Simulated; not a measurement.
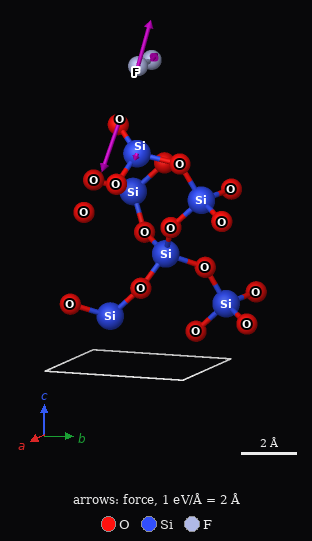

Starting geometry of a slab of composition Si₃O₆F (cut from the P3_221 phase) with the computed forces as purple arrows. The picture is a ball-and-stick view of the cell of the calculation, outlined in the plane, without the vacuum (origin shifted), seen slightly off an axis.

Case: 1 F2 a cell, flat, over a bridge O-Si site. The slab is the (1 0 0) face of SiO2 with F2 on it. 9 atoms are held fixed.

Level of theory: DFT PBE+D3(BJ), scalar-relativistic, plane waves, PAW. Set-up: plane-wave cutoff 420 eV; k-point mesh 3 × 3 × 1; occupations gaussian; smearing width 0.05 eV; no spin polarisation; dipole correction; atoms relaxed in a fixed cell; force threshold 0.04 eV/Å; at most 100 steps.

> What follows when this structure is relaxed?

It isn't relaxed: the largest force vector, on an O atom, is 0.93 eV/Å. The final displacements have little in common with the starting forces (cosine between the two patterns 0.14). Over 45 geometry steps the energy falls by 5.549 eV per cell of the calculation. The largest force component left free by the constraints goes from 0.85 to 0.031 eV/Å. The largest move is that of an F atom, 3.46 Å at 61° to the normal (−c side). Largest moves by element: F 3.46 Å, O 1.66 Å, Si 1.09 Å. The cell stays as it was. Among the contacts that change: F–Si 4.660 → 1.580 Å, F–Si 3.708 → 1.579 Å, O–O 2.809 → 1.491 Å, F–F 1.415 → 2.576 Å. New near contacts form: F–Si (3.71 → 1.58 Å), F–Si (4.66 → 1.58 Å), O–O (2.81 → 1.49 Å). Near contacts open: F–F (1.42 → 2.58 Å), O–Si (1.63 → 2.44 Å). Among the angles between lasting bonds that change: Si–O–Si 131.5° → 160.0°, O–Si–O 127.2° → 112.6°, O–Si–O 108.7° → 101.6°. The run may lie on a higher electronic state than the lowest, so the end point isn't shown to be the ground-state structure. Cost: 18 min on 2 threads of Arm Neoverse V2, on a shared host, peak memory 1.2 GiB.

Limits of the set-up: the periodic images lie only 4.9 Å apart, so the values are limited by the cell's size.
